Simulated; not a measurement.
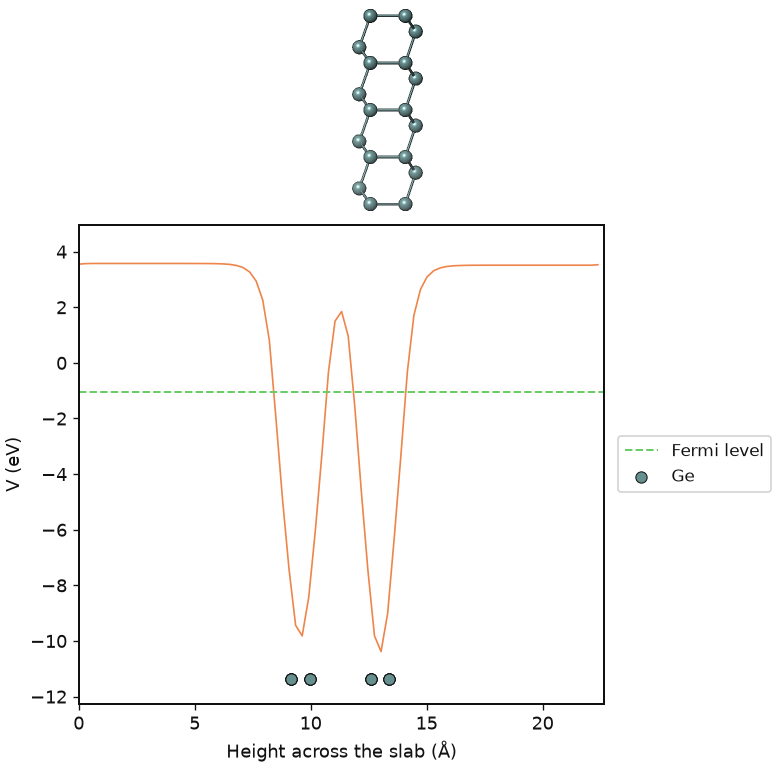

Plane-averaged electrostatic potential energy of an electron across the slab; circles at the bottom mark the heights of the atoms. The structure is drawn too.

Calculation on a (111) slab cut from Ge (Fd-3m), 16 atoms in the cell, the slab at its places in the relaxed adsorbed structure; a = 8.15 Å, b = 8.15 Å, c = 22.67 Å, α = 90.00°, β = 90.00°, γ = 120.00°.

Computed with an electronic-structure code: DFT PBE, scalar-relativistic, plane waves, PAW, no spin polarisation, 3×3×1 k mesh, Gaussian smearing of 0.1 eV.

> What is the work function?

The work function is 4.55 eV at the right face and 4.61 eV at the left.

> Do the two faces differ, and what does that say about the slab's dipole?

The vacuum levels differ by 0.06 eV, so the slab carries a dipole along its normal.

> How thick are slab and vacuum?

The outermost atoms are 4.2 Å apart, which leaves 18.4 Å of vacuum in a cell 22.7 Å high.

Time and hardware: the PBE single point behind this (16 atoms in its input) needed 13 s of wall time on 4 threads of Arm Neoverse V1, with a peak memory of 2.4 GiB. The host was shared, and the program was a development build.
